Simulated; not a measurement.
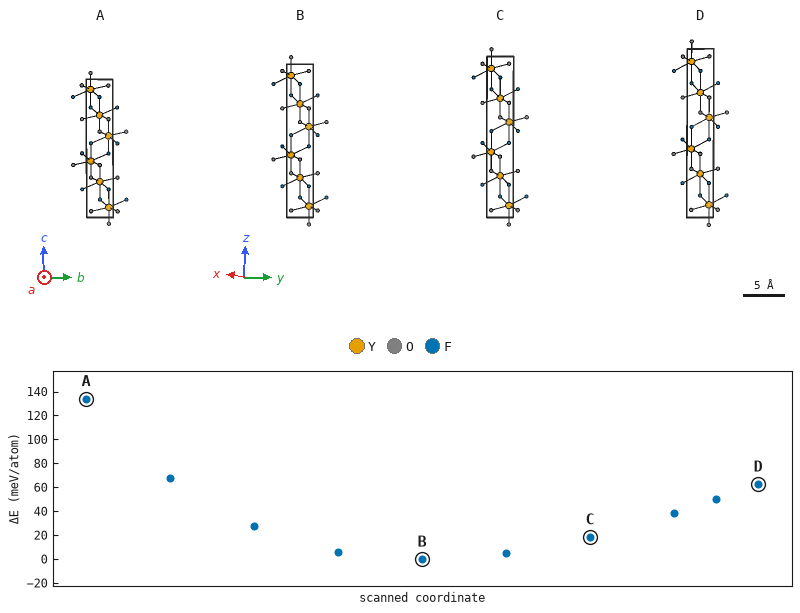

Frames of a one-coordinate scan of solid YOF (R-3m). x, y and z are the Cartesian axes of the input. A ball-and-stick model of the conventional cell (3 times the calculation's cell), seen along the a axis. Lengths and directions refer to the drawn axes.

Theory: DFT PBE, scalar-relativistic, plane waves, PAW. Set-up: plane-wave cutoff 420 eV; k-point mesh 6 × 6 × 8; occupations gaussian; smearing width 0.05 eV; no spin polarisation. Energies (free energies at the smearing named) are counted from the relaxed crystal.

Which coordinate changes from frame to frame?

Answer. The cell is strained along z alone, with the atoms kept at their fractional coordinates. In the frames the strain is −0.10 (A), 0.00 (B), 0.05 (C), 0.10 (D). The lowest computed point lies at the strain 0.00 (0.0 meV/atom). At the ends of the scan the energy is 134.1 meV/atom (−0.10) and 62.7 meV/atom (0.10). The distortion takes the space group from R-3m to C2/m. At the strain −0.10 the cell of the drawing goes a 3.820 → 3.818 Å, b 3.820 → 3.818 Å, c 19.107 → 17.208 Å, α 90.0° → 90.8°, β 90.0° → 89.2°.

Cost: 10 of the runs behind this (PBE single point; inputs of 6 atoms) needed 4.4 to 7.1 s of wall time each (median 5.4 s), on one thread of Intel Xeon 6975P-C (Granite Rapids). The hosts were shared, so the times are rough. The program was a development build.
